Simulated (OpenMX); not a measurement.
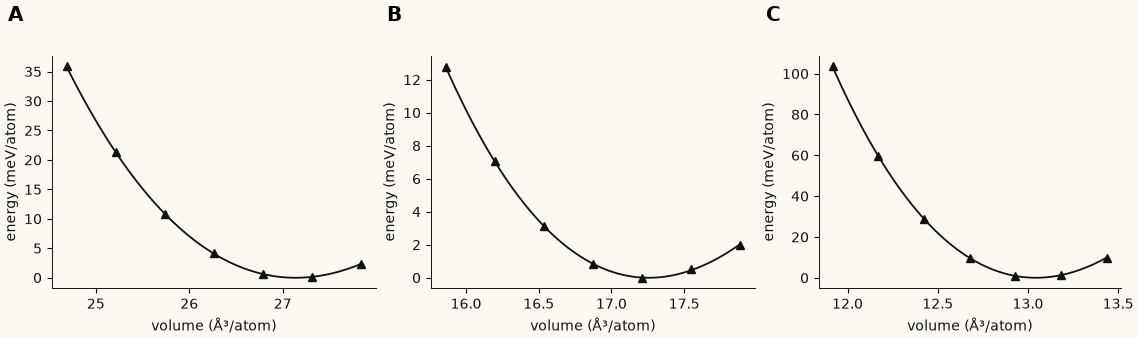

Each panel shows the energy against volume for one of these solids: LiCl, Fm-3m (No. 225); MgTe, Fm-3m (No. 225); SiOs, Pm-3m (No. 221).

Method: DFT in numerical atomic orbitals with pseudopotentials, no spin polarisation; energies at scaled volumes of the given cell, shape and fractions fixed, counted from the fit's minimum, third-order Birch-Murnaghan fit (OpenMX 3.8.5). Level: PBE.

Which panel belongs to which solid?

A is MgTe (energy from 0.13 meV/atom to 35.87 meV/atom, V0 27.14 Å³/atom, B0 43.8 GPa); B is LiCl (energy from 0.00 meV/atom to 12.78 meV/atom, V0 17.26 Å³/atom, B0 30.6 GPa); C is SiOs (energy from 1 meV/atom to 104 meV/atom, V0 13.04 Å³/atom, B0 285 GPa).

For MgTe, limits of the calculation: few d functions beyond semicore.

Time and hardware: 21 of the runs behind this (PBE single point; inputs of 2 atoms) took 52 s to 2.9 min of wall time each (median 1.8 min), on one thread of Arm Neoverse V2 or Intel Xeon 6975P-C (Granite Rapids). The hosts were shared with other jobs, which can slow a run.
